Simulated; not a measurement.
Geometry relaxation, with input and output: HfO2 (part 1 of 2)

- system: HfO2 (12 atoms in the cell)
- method: DFT PBE, scalar-relativistic, plane waves, PAW, no spin polarisation

The structure comes from a database or a generator, so it may or may not be a known phase. Figures and captions count atoms from 1; the log counts them from 0 in places.

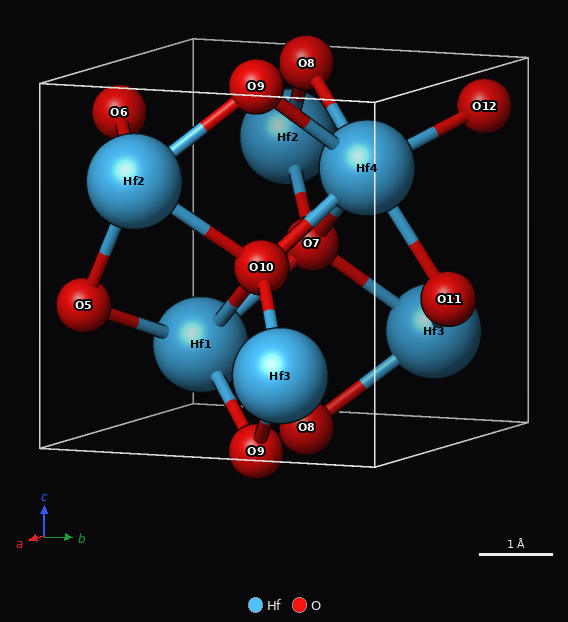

The starting structure (ball-and-stick view of the cell of the calculation, seen slightly off an axis; atoms are numbered from 1 in the order of the input). An atom can appear more than once, as a periodic image. Near neighbours in the periodic cell (some may lie outside the picture): Hf has 7 O at 2.05 to 2.26 Å; O has 3 Hf at 2.05 to 2.16 Å; O has 4 Hf at 2.13 to 2.26 Å.

### Input file
```yaml
crystal:
  lattice:
    - [5.2859410247, 0.0, 0.0]
    - [0.0, 5.0675580054, 0.0]
    - [0.0, 0.0, 5.0942922413]
  atoms:
    - { symbol: Hf, position: [0.5329743894, 0.2669766481, 0.2413516161] }
    - { symbol: Hf, position: [0.9670256106, 0.2669766481, 0.7413516161] }
    - { symbol: Hf, position: [0.0329743894, 0.7330233519, 0.2413516161] }
    - { symbol: Hf, position: [0.4670256106, 0.7330233519, 0.7413516161] }
    - { symbol: O, position: [0.8669482342, 0.0699573452, 0.3802730996] }
    - { symbol: O, position: [0.6330517658, 0.0699573452, 0.8802730996] }
    - { symbol: O, position: [0.2326815112, 0.4607514522, 0.4913752943] }
    - { symbol: O, position: [0.2673184888, 0.4607514522, 0.9913752943] }
    - { symbol: O, position: [0.7673184888, 0.5392485478, 0.9913752943] }
    - { symbol: O, position: [0.7326815112, 0.5392485478, 0.4913752943] }
    - { symbol: O, position: [0.3669482342, 0.9300426548, 0.3802730996] }
    - { symbol: O, position: [0.1330517658, 0.9300426548, 0.8802730996] }
basis:
  ecutwfc: 420
kpoints:
  mp_grid: { grid: [4, 6, 6] }
hamiltonian:
  xc: pbe
scf:
  occupations: { method: gaussian, width: 0.02 }
output:
  forces: true
  stress: true
  eigenvalues: true
  write_density: true
  write_potential: true
  elf: true
  volumetric_format: npy
relax:
  adjacent_minimum: "off"
  f_tol: 0.01
  max_steps: 80
  cell: { stress_tol: 0.05 }
```

Launch command:
```bash
dft run input.yaml --threads 1 --pin off --max-ram 2560MiB --backend cpu --events-out ev --progress --plain --runs-dir out
```

### The program's output
```
Engine: dft, x86_64-unknown-linux-gnu
Pseudopotentials: kind: paw
Pseudopotential: Hf, paw, valence charge 26, recommended cutoff 420 eV (normal), Hf.paw
Pseudopotential: O, paw, valence charge 6, recommended cutoff 420 eV (normal), O.paw
Functional definition: PBE
  parameter kappa = 0.804
  parameter beta = 0.06672455060314922
  exchange = pbe_x(kappa = kappa, mu = beta*pi^2/3)
  correlation = pbe_c(beta = beta)
Crystal: 12 atoms, lattice volume = 136.460 Å³
Basis set: ecut = 420 eV, 2641 PW (Γ), exchange–correlation on 72×72×72 points (8 copies of the dense FFT grid, shifted against one another)
Bands: 92, of which v1, the nominal top of the filled ones, is band 76 counted from 1 (75 counted from 0)
Symmetry: 4 space group operations
Space group: Pca21 (ITA 29), of the structure as read, at distance tolerance 5.1e-5 Å
k-points: 48 of 144 (time reversal used)
Non-local potential: Hf, projectors of the file, l = 0: 3, l = 1: 2, l = 2: 2, l = 3: 3
Non-local potential: O, projectors of the file, l = 0: 2, l = 1: 2, l = 2: 1
PAW form: soft (Blöchl's): semilocal exchange-correlation on the pseudo side does not see the compensation charge
PAW one-centre angular grid: Hf, 590 points (default); XC on 64 Gauss nodes
PAW one-centre angular grid: O, 110 points (default); XC on 64 Gauss nodes
Initial density: superposition of atomic densities (neutral atoms: chi_scale 0, normalization atom), corrected by the library's trained network
Initial wavefunctions: pseudopotential atomic-orbital guess
Functional: x = pbe(κ = 0.804, μ = 0.2195149727645171), c = pbe(β = 0.06672455060314922)
SCF iter   1: F=—  HF=-67446.394281 eV  |F-HF|=—  |Δ(HF+E_count)|=         —  Δρ=3.42e-3  dr2=1.21e-2  ethr=1.77e-3  ⟨swp⟩=5.9  Hψ=13512  notcnv=0  defer=159
preconditioner: auto → Resta (q_TF=auto, 2.778 Å⁻¹)  ε∞=5.4  [insulator: Δε(μ)=4.392 eV  Ē_g=18.096 eV  σ=0.020 eV  W_gap=1.00  n_scr=56 (ndim 8)  ℏωp=38.1 eV  f_vac=0.041  D(μ)=0.00/eV (n_scr^D=0)  ε∞_Penn≈5.4]
SCF iter   2: F=—  HF=-67446.394366 eV  |F-HF|=—  |Δ(HF+E_count)|=   8.58e-5  Δρ=1.62e-3  dr2=1.48e-3  ethr=7.97e-6  ⟨swp⟩=2.0  Hψ=8282  notcnv=0  defer=454
SCF iter   3: F=—  HF=-67446.394897 eV  |F-HF|=—  |Δ(HF+E_count)|=   5.31e-4  Δρ=7.78e-4  dr2=4.93e-4  ethr=9.71e-7  ⟨swp⟩=2.0  Hψ=5089  notcnv=0  defer=454
SCF iter   4: F=—  HF=-67446.395157 eV  |F-HF|=—  |Δ(HF+E_count)|=   2.60e-4  Δρ=1.26e-4  dr2=2.54e-5  ethr=3.24e-7  ⟨swp⟩=2.0  Hψ=7037  notcnv=0  defer=454
SCF iter   5: F=—  HF=-67446.395419 eV  |F-HF|=—  |Δ(HF+E_count)|=   2.62e-4  Δρ=8.63e-5  dr2=8.16e-6  ethr=1.67e-8  ⟨swp⟩=2.0  Hψ=7611  notcnv=0  defer=454
SCF iter   6: F=—  HF=-67446.395415 eV  |F-HF|=—  |Δ(HF+E_count)|=   3.73e-6  Δρ=2.63e-5  dr2=7.10e-7  ethr=5.37e-9  ⟨swp⟩=2.0  Hψ=7590  notcnv=0  defer=454
SCF iter   7: F=-67446.395416 eV  HF=-67446.395416 eV  |F-HF|=6.78e-9  |Δ(HF+E_count)|=   5.00e-7  Δρ=8.28e-6  dr2=6.35e-8  ethr=6.58e-11  ⟨swp⟩=12.3  Hψ=34360  notcnv=0
SCF 1 converged in 7 iterations: F = -67446.395416 eV  dr2 = 6.35e-8
  greatest PAW one-centre occupation: 0.999 electrons in one spin orbital (limit 2), on the Hf atom at site 3 (counted from 0), in its partial waves of l = 0
relax step   1: F+E_penalty+E_count = -67446.39541574 eV  Δ(F+E_penalty+E_count) = +0.000e0 eV  max|allowed force component| = 3.419e-2 eV/Å  Δτ_max = 0.0000 Å  P = +0.237 GPa  Ω = 136.460 Å³  (7 SCF iters, dr2 threshold 1.00e-7 eV, accepted)
Crystal: 12 atoms, lattice volume = 136.691 Å³
Basis set: ecut = 420 eV, 2649 PW (Γ), exchange–correlation on 72×72×72 points (8 copies of the dense FFT grid, shifted against one another)
Initial density: handed on by an earlier stage of this run
Initial wavefunctions: those handed on with the density
iter 1 solved again at ethr=1.94e-7 eV; its pass at ethr=3.10e-3 eV (dr2=2.95e-4 eV) is discarded
SCF iter   1: F=—  HF=-67446.394762 eV  |F-HF|=—  |Δ(HF+E_count)|=         —  Δρ=6.84e-4  dr2=2.80e-4  ethr=1.94e-7  ⟨swp⟩=3.3  Hψ=17756  notcnv=0
preconditioner: auto → Resta (q_TF=auto, 2.777 Å⁻¹)  ε∞=5.4  [insulator: Δε(μ)=4.360 eV  Ē_g=18.093 eV  σ=0.020 eV  W_gap=1.00  n_scr=56 (ndim 8)  ℏωp=38.1 eV  f_vac=0.044  D(μ)=0.00/eV (n_scr^D=0)  ε∞_Penn≈5.4]
SCF iter   2: F=—  HF=-67446.394964 eV  |F-HF|=—  |Δ(HF+E_count)|=   2.01e-4  Δρ=3.58e-4  dr2=7.28e-5  ethr=1.84e-7  ⟨swp⟩=1.9  Hψ=7495  notcnv=0
SCF iter   3: F=—  HF=-67446.394967 eV  |F-HF|=—  |Δ(HF+E_count)|=   3.54e-6  Δρ=1.05e-4  dr2=1.15e-5  ethr=4.79e-8  ⟨swp⟩=2.1  Hψ=5961  notcnv=0
SCF iter   4: F=—  HF=-67446.394967 eV  |F-HF|=—  |Δ(HF+E_count)|=   7.84e-7  Δρ=2.97e-5  dr2=1.05e-6  ethr=7.57e-9  ⟨swp⟩=2.0  Hψ=7296  notcnv=0
SCF iter   5: F=-67446.394967 eV  HF=-67446.394967 eV  |F-HF|=9.44e-8  |Δ(HF+E_count)|=   3.08e-7  Δρ=1.16e-5  dr2=1.29e-7  ethr=2.44e-10  ⟨swp⟩=12.4  Hψ=36569  notcnv=0
SCF 2 converged in 5 iterations: F = -67446.394967 eV  dr2 = 1.29e-7
relax step   2: F+E_penalty+E_count = -67446.39496684 eV  Δ(F+E_penalty+E_count) = +4.489e-4 eV  max|allowed force component| = 3.330e-2 eV/Å  Δτ_max = 0.0043 Å  P = -0.084 GPa  Ω = 136.691 Å³  energy of the carried Pulay correction = -1.157e-3 eV  (5 SCF iters, dr2 threshold 3.70e-7 eV, accepted)
Crystal: 12 atoms, lattice volume = 136.720 Å³
iter 1 solved again at ethr=4.68e-8 eV; its pass at ethr=3.10e-3 eV (dr2=7.11e-5 eV) is discarded
SCF iter   1: F=—  HF=-67446.395364 eV  |F-HF|=—  |Δ(HF+E_count)|=         —  Δρ=3.33e-4  dr2=7.31e-5  ethr=4.68e-8  ⟨swp⟩=3.0  Hψ=16938  notcnv=0
preconditioner: auto → Resta (q_TF=auto, 2.777 Å⁻¹)  ε∞=5.4  [insulator: Δε(μ)=4.359 eV  Ē_g=18.094 eV  σ=0.020 eV  W_gap=1.00  n_scr=56 (ndim 8)  ℏωp=38.1 eV  f_vac=0.044  D(μ)=0.00/eV (n_scr^D=0)  ε∞_Penn≈5.4]
SCF iter   2: F=—  HF=-67446.395576 eV  |F-HF|=—  |Δ(HF+E_count)|=   2.12e-4  Δρ=1.90e-4  dr2=2.59e-5  ethr=4.68e-8  ⟨swp⟩=1.0  Hψ=4417  notcnv=0
SCF iter   3: F=—  HF=-67446.395577 eV  |F-HF|=—  |Δ(HF+E_count)|=   4.67e-7  Δρ=4.51e-5  dr2=2.41e-6  ethr=1.70e-8  ⟨swp⟩=2.0  Hψ=6213  notcnv=0
SCF iter   4: F=-67446.395576 eV  HF=-67446.395576 eV  |F-HF|=1.99e-8  |Δ(HF+E_count)|=   3.19e-7  Δρ=1.33e-5  dr2=1.49e-7  ethr=3.20e-10  ⟨swp⟩=12.5  Hψ=36283  notcnv=0
SCF 3 converged in 4 iterations: F = -67446.395576 eV  dr2 = 1.49e-7
  Residual-converged pass: ⟨swp⟩=1.0  Hψ=4608  notcnv=0  max |occ|·‖R‖ = 7.0e-9 eV (tolerance 1.0e-8 eV)  dr2=1.49e-7  dr2_onsite=1.57e-8  max |Δocc| = 0.0e0
relax step   3: F+E_penalty+E_count = -67446.39557625 eV  Δ(F+E_penalty+E_count) = -6.094e-4 eV  max|allowed force component| = 2.699e-2 eV/Å  Δτ_max = 0.0027 Å  P = -0.085 GPa  Ω = 136.720 Å³  energy of the carried Pulay correction = -1.303e-3 eV  (4 SCF iters, dr2 threshold 4.86e-7 eV, accepted)
Crystal: 12 atoms, lattice volume = 136.751 Å³
Basis set: ecut = 420 eV, 2657 PW (Γ), exchange–correlation on 72×72×72 points (8 copies of the dense FFT grid, shifted against one another)
iter 1 solved again at ethr=9.54e-7 eV; its pass at ethr=3.10e-3 eV (dr2=1.45e-3 eV) is discarded
SCF iter   1: F=—  HF=-67446.396673 eV  |F-HF|=—  |Δ(HF+E_count)|=         —  Δρ=1.55e-3  dr2=1.47e-3  ethr=9.54e-7  ⟨swp⟩=2.6  Hψ=15502  notcnv=0
preconditioner: auto → Resta (q_TF=auto, 2.777 Å⁻¹)  ε∞=5.4  [insulator: Δε(μ)=4.372 eV  Ē_g=18.098 eV  σ=0.020 eV  W_gap=1.00  n_scr=56 (ndim 8)  ℏωp=38.1 eV  f_vac=0.046  D(μ)=0.00/eV (n_scr^D=0)  ε∞_Penn≈5.4]
SCF iter   2: F=—  HF=-67446.396610 eV  |F-HF|=—  |Δ(HF+E_count)|=   6.36e-5  Δρ=8.74e-4  dr2=5.05e-4  ethr=9.54e-7  ⟨swp⟩=1.0  Hψ=4416  notcnv=0
SCF iter   3: F=—  HF=-67446.396632 eV  |F-HF|=—  |Δ(HF+E_count)|=   2.19e-5  Δρ=2.33e-4  dr2=6.27e-5  ethr=3.32e-7  ⟨swp⟩=2.0  Hψ=5712  notcnv=0
SCF iter   4: F=—  HF=-67446.396754 eV  |F-HF|=—  |Δ(HF+E_count)|=   1.23e-4  Δρ=6.17e-5  dr2=3.55e-6  ethr=4.12e-8  ⟨swp⟩=2.0  Hψ=7176  notcnv=0
SCF iter   5: F=—  HF=-67446.396756 eV  |F-HF|=—  |Δ(HF+E_count)|=   1.17e-6  Δρ=1.72e-5  dr2=2.98e-7  ethr=2.34e-9  ⟨swp⟩=2.0  Hψ=7306  notcnv=0
SCF iter   6: F=-67446.396756 eV  HF=-67446.396756 eV  |F-HF|=1.78e-7  |Δ(HF+E_count)|=   2.15e-7  Δρ=1.06e-5  dr2=1.35e-7  ethr=1.19e-10  ⟨swp⟩=11.1  Hψ=34057  notcnv=0
SCF 4 converged in 6 iterations: F = -67446.396756 eV  dr2 = 1.35e-7
relax step   4: F+E_penalty+E_count = -67446.39675559 eV  Δ(F+E_penalty+E_count) = -1.179e-3 eV  max|allowed force component| = 1.723e-2 eV/Å  Δτ_max = 0.0125 Å  P = +0.137 GPa  Ω = 136.751 Å³  energy of the carried Pulay correction = -1.459e-3 eV  (6 SCF iters, dr2 threshold 1.81e-7 eV, accepted)
Crystal: 12 atoms, lattice volume = 136.883 Å³
iter 1 solved again at ethr=2.53e-7 eV; its pass at ethr=3.10e-3 eV (dr2=3.84e-4 eV) is discarded
SCF iter   1: F=—  HF=-67446.396271 eV  |F-HF|=—  |Δ(HF+E_count)|=         —  Δρ=8.24e-4  dr2=3.81e-4  ethr=2.53e-7  ⟨swp⟩=4.1  Hψ=17115  notcnv=0
preconditioner: auto → Resta (q_TF=auto, 2.776 Å⁻¹)  ε∞=5.4  [insulator: Δε(μ)=4.368 eV  Ē_g=18.094 eV  σ=0.020 eV  W_gap=1.00  n_scr=56 (ndim 8)  ℏωp=38.1 eV  f_vac=0.047  D(μ)=0.00/eV (n_scr^D=0)  ε∞_Penn≈5.4]
SCF iter   2: F=—  HF=-67446.396220 eV  |F-HF|=—  |Δ(HF+E_count)|=   5.09e-5  Δρ=4.34e-4  dr2=1.03e-4  ethr=2.51e-7  ⟨swp⟩=1.0  Hψ=4417  notcnv=0
SCF iter   3: F=—  HF=-67446.396218 eV  |F-HF|=—  |Δ(HF+E_count)|=   2.20e-6  Δρ=7.86e-5  dr2=7.04e-6  ethr=6.79e-8  ⟨swp⟩=2.3  Hψ=7512  notcnv=0
SCF iter   4: F=—  HF=-67446.396310 eV  |F-HF|=—  |Δ(HF+E_count)|=   9.19e-5  Δρ=3.44e-5  dr2=1.31e-6  ethr=4.63e-9  ⟨swp⟩=2.0  Hψ=7872  notcnv=0
SCF iter   5: F=—  HF=-67446.396310 eV  |F-HF|=—  |Δ(HF+E_count)|=   1.55e-7  Δρ=1.46e-5  dr2=2.32e-7  ethr=8.62e-10  ⟨swp⟩=2.0  Hψ=6909  notcnv=0
SCF iter   6: F=-67446.396310 eV  HF=-67446.396310 eV  |F-HF|=2.55e-8  |Δ(HF+E_count)|=   4.35e-8  Δρ=5.51e-6  dr2=3.78e-8  ethr=4.85e-11  ⟨swp⟩=11.6  Hψ=32750  notcnv=0
SCF 5 converged in 6 iterations: F = -67446.396310 eV  dr2 = 3.78e-8
relax step   5: F+E_penalty+E_count = -67446.39630954 eV  Δ(F+E_penalty+E_count) = +4.461e-4 eV  max|allowed force component| = 8.067e-3 eV/Å  Δτ_max = 0.0059 Å  P = -0.010 GPa  Ω = 136.883 Å³  energy of the carried Pulay correction = -2.120e-3 eV  (6 SCF iters, dr2 threshold 7.38e-8 eV, accepted)
Initial wavefunctions: pseudopotential atomic-orbital guess (no wavefunctions were taken with the density)
iter 1 solved again at ethr=1.14e-7 eV; its pass at ethr=3.10e-3 eV (dr2=1.73e-4 eV) is discarded
SCF iter   1: F=—  HF=-67446.398665 eV  |F-HF|=—  |Δ(HF+E_count)|=         —  Δρ=5.03e-5  dr2=3.11e-7  ethr=1.14e-7  ⟨swp⟩=3.2  Hψ=25990  notcnv=0
preconditioner: auto → Resta (q_TF=auto, 2.776 Å⁻¹)  ε∞=5.4  [insulator: Δε(μ)=4.366 eV  Ē_g=18.094 eV  σ=0.020 eV  W_gap=1.00  n_scr=56 (ndim 8)  ℏωp=38.1 eV  f_vac=0.046  D(μ)=0.00/eV (n_scr^D=0)  ε∞_Penn≈5.4]
SCF iter   2: F=—  HF=-67446.398782 eV  |F-HF|=—  |Δ(HF+E_count)|=   1.17e-4  Δρ=2.53e-5  dr2=1.03e-7  ethr=2.05e-10  ⟨swp⟩=3.0  Hψ=9438  notcnv=0
SCF iter   3: F=—  HF=-67446.398785 eV  |F-HF|=—  |Δ(HF+E_count)|=   3.31e-6  Δρ=9.24e-6  dr2=1.23e-8  ethr=6.77e-11  ⟨swp⟩=2.0  Hψ=6749  notcnv=0
SCF iter   4: F=—  HF=-67446.398786 eV  |F-HF|=—  |Δ(HF+E_count)|=   4.38e-7  Δρ=7.59e-7  dr2=6.14e-10  ethr=8.08e-12  ⟨swp⟩=2.0  Hψ=7296  notcnv=0
SCF iter   5: F=—  HF=-67446.398786 eV  |F-HF|=—  |Δ(HF+E_count)|=  1.46e-10  Δρ=4.91e-7  dr2=3.05e-10  ethr=1.00e-12  ⟨swp⟩=6.9  Hψ=24530  notcnv=0
SCF iter   6: F=-67446.398786 eV  HF=-67446.398786 eV  |F-HF|=0.00e0  |Δ(HF+E_count)|=  6.40e-10  Δρ=2.00e-7  dr2=5.06e-11  ethr=1.00e-12  ⟨swp⟩=5.1  Hψ=23456  notcnv=0
SCF 6 converged in 6 iterations: F = -67446.398786 eV  dr2 = 5.06e-11
relax step   6: F+E_penalty+E_count = -67446.39878558 eV  Δ(F+E_penalty+E_count) = -2.476e-3 eV  max|allowed force component| = 7.833e-3 eV/Å  Δτ_max = 0.0000 Å  P = +0.014 GPa  Ω = 136.883 Å³  stress off target by 2.88e-2 GPa  SCF on the basis re-selected at this cell (its energy is not comparable with the rows above)  (6 SCF iters)
```

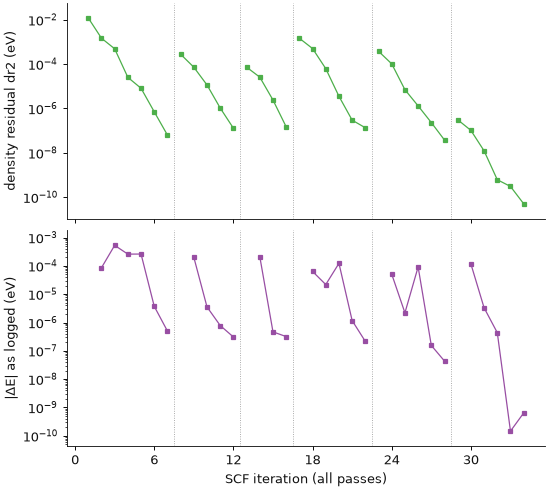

Convergence of the self-consistent field: density residual dr2 and size of the energy change against the SCF iteration. The dotted lines part the SCF passes of the relaxation: geometry steps, rejected trials and re-solves on a re-selected basis. The 6 passes take 4 to 7 iterations each, 34 in all.

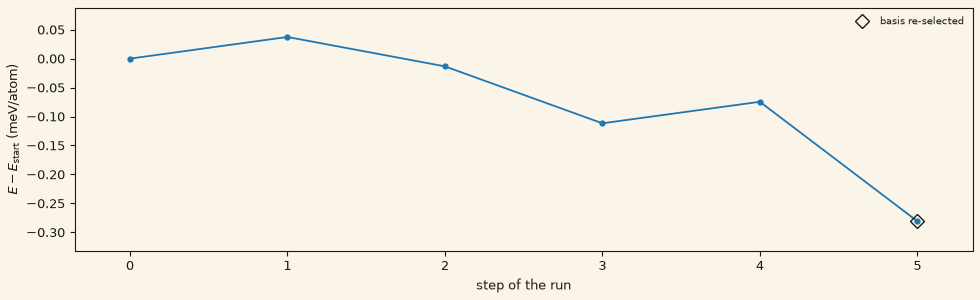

Progress of the relaxation, step by step (the first geometry is step 0 here and step 1 in the log).

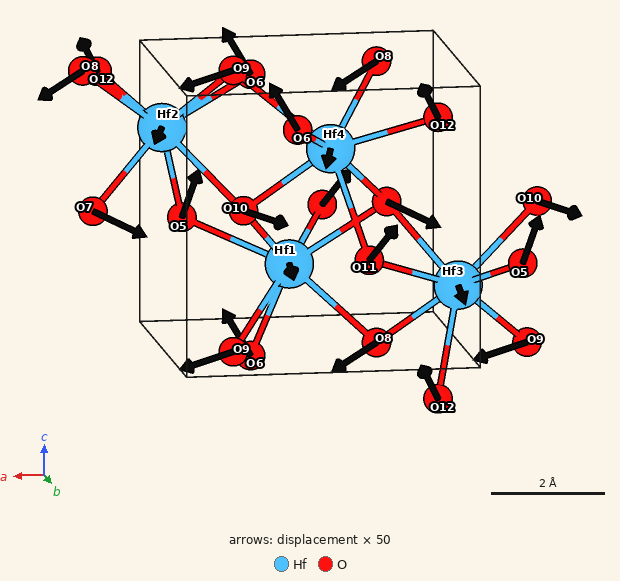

The starting structure with the displacements as black arrows, magnified 50 times (ball-and-stick view of the cell of the calculation, with bonded neighbours outside it, seen at an oblique angle). After 4 geometry steps the energy has fallen by 0.1 meV per atom. The largest force component goes from 0.034 to 0.0078 eV/Å. The pressure goes from 0.24 to 0.01 GPa. The largest moves relative to the cell, 0.022 Å, are those of O7, O8, O9 and O10. Largest moves by element: O 0.022 Å, Hf 0.008 Å. The drawn cell changes as follows: a 5.286 → 5.294 Å (+0.1 %), b 5.068 → 5.069 Å (0.0 %), c 5.094 → 5.101 Å (+0.1 %); the volume changes by +0.3 %. Among the contacts that change: Hf1–O7 2.260 → 2.279 Å, Hf1–O10 2.154 → 2.143 Å, Hf1–O9 2.249 → 2.259 Å, Hf1–O6 2.159 → 2.149 Å. The space group stays Pca2_1 (No. 29). A last SCF at the same geometry on a re-selected plane-wave basis shifts the energy by −0.2 meV per atom. (Atoms are counted from 1 in the order of the input.)

```
basis re-selected at this cell: Δ(F+E_penalty+E_count) = -2.476e-3 eV, ΔP = +0.024 GPa vs the last step (what re-selecting the basis moved, of the pressure what is left beyond the Pulay correction that the steps carried, after the strain that the cell walked since its last selection, with what the two solves' SCF thresholds leave and, on support functions, any second-order correction that the steps lacked; it is no measure of the basis error at this ecutwfc). This SCF's stress stands 2.88e-2 GPa from its target on what of the cell is left free (relax.cell.stress_tol is 5.00e-2 GPa) and its largest allowed force component is 7.83e-3 eV/Å (relax.f_tol is 1.00e-2 eV/Å): within both
SCF converged after 6 iterations
Free energy (F): -67446.398786 eV
Harris-Foulkes:  -67446.398786 eV  (|F-HF|=0.00e0)
Internal energy: -67446.398786 eV  (E = F + TS)
E sigma→0 (E₀):  -67446.398786 eV
Fermi energy:    16.660356 eV
```

Timing: the PBE cell relaxation behind this (12 atoms in its input) took 15 min of wall time on one thread of Intel Xeon at 2.5 GHz (Skylake/Cascade Lake), with a peak memory of 0.7 GiB. The host was shared with other jobs. The program was a development build.
